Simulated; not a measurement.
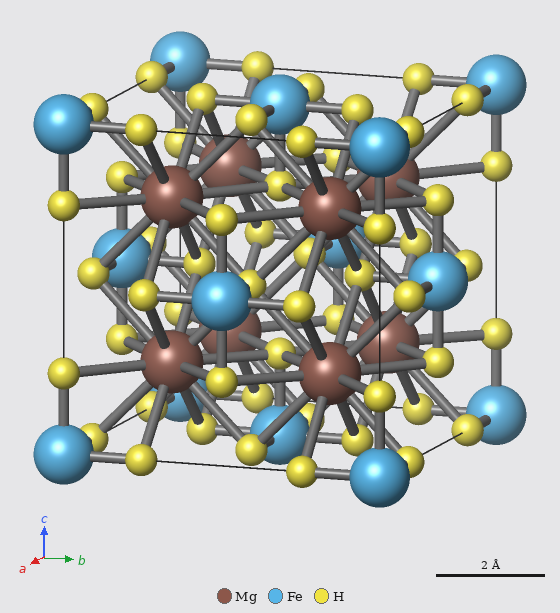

Reference structure: crystalline Mg2FeH6 (set up in Fm-3m). A ball-and-stick model of the conventional cell (4 times the calculation's cell), seen slightly off an axis. Lengths and directions refer to the drawn axes.

The calculation used an electronic-structure code, DFT LDA, scalar-relativistic, plane waves, PAW. Settings: plane-wave cutoff 420 eV; k-point mesh 8 × 8 × 8; occupations gaussian; smearing width 0.02 eV; no spin polarisation.

The variant: The volume is changed by −6.0 %. The atoms are relaxed in that cell.

**Predict the response.**

The energy rises by 7.6 meV per atom. Pressure: 0.0 GPa before, 6.2 GPa after. The volume changes by −6.0 %, with a = b = c 6.279 → 6.151 Å (−2.0 %). The largest moves relative to the cell, 0.023 Å, are those of H atoms. Mg and Fe stay in place. Near-neighbour distances before and after: H–Mg 2.220 → 2.175 Å, Fe–H 1.539 → 1.531 Å. The space group stays Fm-3m (No. 225).

Drawn alike, the variant:

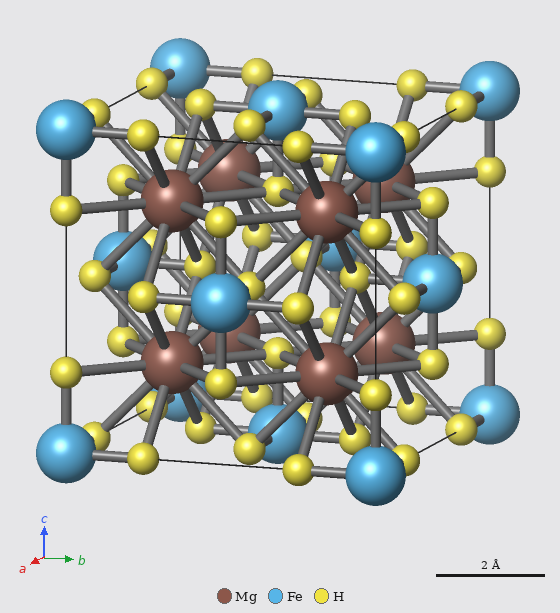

Limits of the set-up: an element that often carries a moment was run without spin polarisation.

Wall time of the runs with 9 atoms in the input: LDA relaxation, 12 s; LDA single point, 85 s. They ran on 2 threads of Intel Xeon at 2.5 GHz (Skylake/Cascade Lake). Each time covers all that its run computed. The hosts were shared, so the times are rough. The program was a development build.
